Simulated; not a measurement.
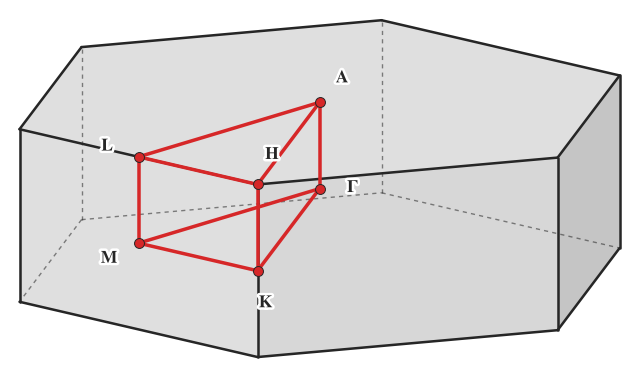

For WN2, the input geometry of an electronic-structure calculation (not necessarily at equilibrium): the figure shows the first Brillouin zone with its special points and a band path. Geometry calculated from the standardised cell; symmetry tolerance 0.002 Å.

Labels and path follow the convention of Hinuma et al. (2017), as computed by seekpath.

Which Bravais lattice has this zone?

Answer. A primitive hexagonal lattice (hP; extended symbol hP2). The zone is a hexagonal prism in its combinatorial type: 8 faces (6 with 4 edges, 2 with 6 edges), 18 edges, 12 vertices.

Write the standard path through the labelled points.

Answer. Γ–M–K–Γ–A–L–H–A | L–M | H–K

The PBE single point behind this (18 atoms in its input) took 3.5 s of wall time on 4 threads (processor not recorded). The program was a development build.
